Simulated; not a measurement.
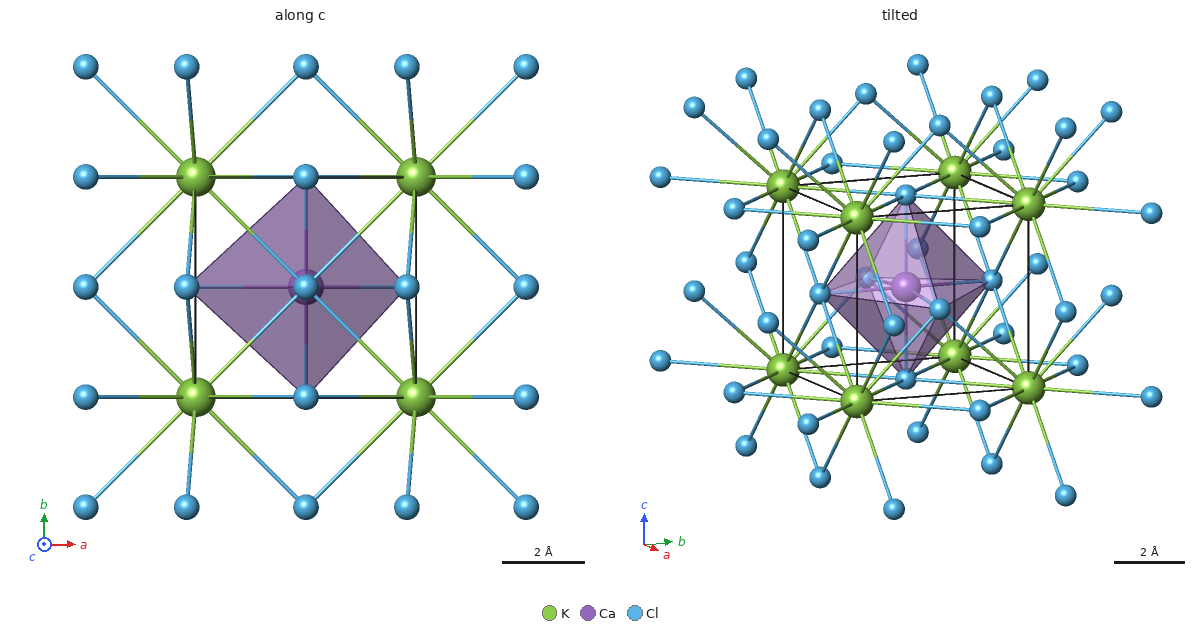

Structure drawing (polyhedral), viewed along the c axis and slightly off an axis. Lines trace the edges of the conventional unit cell. Some neighbours outside the box are added.

KCaCl3, space group Pm (No. 6), a = 5.39 Å, b = 5.39 Å, c = 5.39 Å, α = 90.00°, β = 90.00°, γ = 90.00°.

The calculation used DFT PBE, scalar-relativistic, plane waves, PAW, with 420 eV cutoff, k-points on a 4×4×4 grid, Gaussian smearing of 0.05 eV, no spin polarisation.

### What is the electronic character?

An insulator at this level, with a gap of 4.72 eV on the k-mesh (the true edges may lie between mesh points, so the gap can be somewhat smaller).

### Would the cell expand or shrink if it could?

The computed pressure is 0.6 GPa (compressed: it would expand). The stress isn't hydrostatic: its largest component is 1.5 GPa in size.

The structure comes from a structure listed in the Materials Project. The cell was then strained or its atoms displaced on purpose. The program was used for an electronic-structure calculation on it.

At this level of theory the cell isn't at rest (forces up to 1.5 eV/Å), so its distances can differ from those at equilibrium, the more so the softer the solid.

The PBE single point behind this (5 atoms in its input) took 6.1 s (wall time) on one thread (processor not recorded). The program was a development build.
